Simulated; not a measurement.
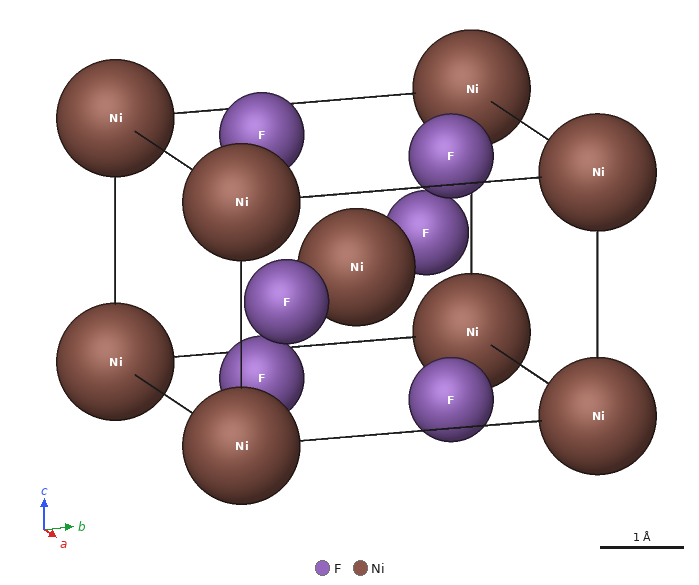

Crystal structure, spheres-only style, seen slightly off an axis. The simulation cell is outlined; an atom on or near a face, edge or corner is repeated at each equivalent position.

```yaml
crystal:
  lattice:
    - [4.60267, 0.00000, 0.00000]
    - [0.00000, 4.60267, 0.00000]
    - [0.00000, 0.00000, 3.05241]
  atoms:
    - { symbol: F, position: [0.30369, 0.30369, 0.00000] }
    - { symbol: F, position: [0.19631, 0.80369, 0.50000] }
    - { symbol: F, position: [0.69631, 0.69631, 0.00000] }
    - { symbol: F, position: [0.80369, 0.19631, 0.50000] }
    - { symbol: Ni, position: [0.00000, 0.00000, 0.00000] }
    - { symbol: Ni, position: [0.50000, 0.50000, 0.50000] }
```

Computational set-up: DFT, PAW plane waves, r2SCAN+U, E_cut = 500 eV, k-points on a 5×5×8 grid, Fermi-Dirac smearing of 0.1 eV, U_eff = 4.47 eV on Ni d, collinear spins. The state is antiferromagnetic.

> What are the atomic charges by Bader's partition?

Ni +1.53 e; F -0.76 e.

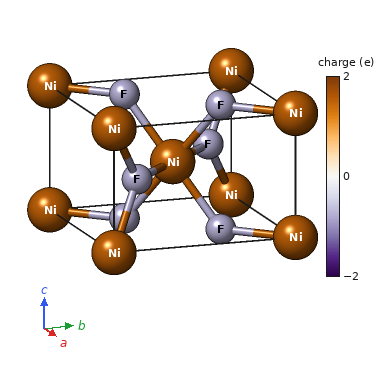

The atoms coloured by those charges.

This is a structure as deposited in the Crystallography Open Database, scaled to 97.0 % of the listed volume, not relaxed. The program was used for an electronic-structure calculation on it.

At this level of theory the cell isn't at rest (compressed, at 6 GPa), so its distances can differ from those at equilibrium, the more so the softer the solid, and its magnetic state may change on relaxation.

The run behind this (6 atoms in its input) took 55 s of wall time on one thread (processor not recorded). The program was a development build.
